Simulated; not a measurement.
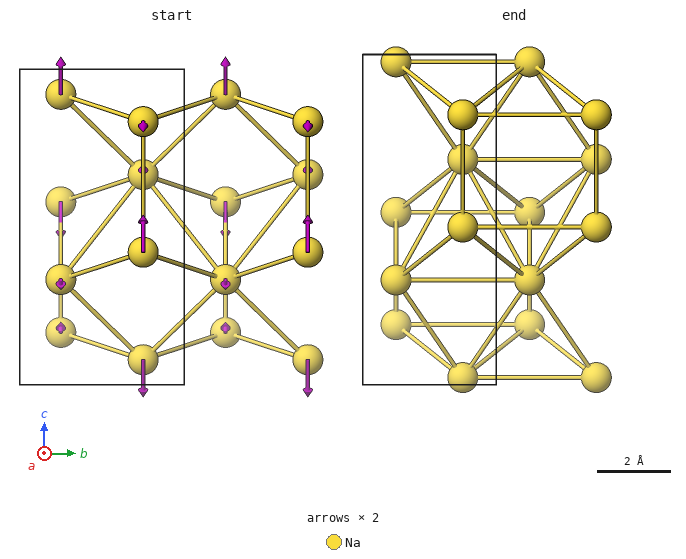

The structure of a crystal of Na (built on the database_62 type) before (left) and after (right) a relaxation, at one scale. The purple arrows give the displacements (the part carried along by the change of the cell is left out), 2 times their true length.

The picture is a ball-and-stick view of the cell of the calculation, repeated 1 × 2 × 1 with one cell outlined, seen along the a axis.

Case: structure listed in a database for this formula (Pnma, No. 62).

All numbers below come from an electronic-structure code, DFT r2SCAN, scalar-relativistic, plane waves, PAW.

Input
```yaml
crystal:
  lattice:
    - [8.09723, 0.0, 0.0]
    - [0.0, 4.528748, 0.0]
    - [0.0, 0.0, 8.682314]
  atoms:
    - { symbol: Na, position: [0.156071, 0.25, 0.579756] }
    - { symbol: Na, position: [0.656071, 0.25, 0.920244] }
    - { symbol: Na, position: [0.843929, 0.75, 0.420244] }
    - { symbol: Na, position: [0.343929, 0.75, 0.079756] }
    - { symbol: Na, position: [0.021003, 0.25, 0.166146] }
    - { symbol: Na, position: [0.521003, 0.25, 0.333854] }
    - { symbol: Na, position: [0.978997, 0.75, 0.833854] }
    - { symbol: Na, position: [0.478997, 0.75, 0.666146] }
basis:
  ecutwfc: 500
kpoints:
  mp_grid: { grid: [6, 8, 6] }
hamiltonian:
  xc: r2scan
scf:
  occupations: { method: gaussian, width: 0.1 }
output:
  forces: true
  stress: true
  eigenvalues: true
relax:
  adjacent_minimum: "off"
  f_tol: 0.01
  max_steps: 80
  cell: { stress_tol: 0.05 }
```

### Summarise the run.

The energy falls by 42.2 meV per atom in 7 accepted moves (10 points after the start). The largest force component goes from 0.057 to 0.0018 eV/Å. Pressure: 0.03 GPa at the start and 0.02 GPa at the end. The line search rejected the trial steps at points 6, 8 of the run, counted from 0. The SCF was repeated once at an unchanged geometry on a basis and grid sized afresh for the cell, which shifted the energy by 0.5 meV per atom at most. The largest moves relative to the cell, 0.58 Å, are those of Na1, Na2, Na3 and Na4. Na1 goes along [1 0 −2]. Cell: a 8.097 → 9.302 Å (+14.9 %), b 4.529 → 3.672 Å (−18.9 %), c 8.682 → 9.086 Å (+4.6 %). Volume −2.5 %. Among the contacts that change: Na1–Na1 4.529 → 3.672 Å, Na1–Na5 3.754 → 3.501 Å, Na1–Na3 3.665 → 3.899 Å, Na1–Na7 3.471 → 3.699 Å. The space group stays Pnma (No. 62). The run took about 7 core-minutes on a shared host.
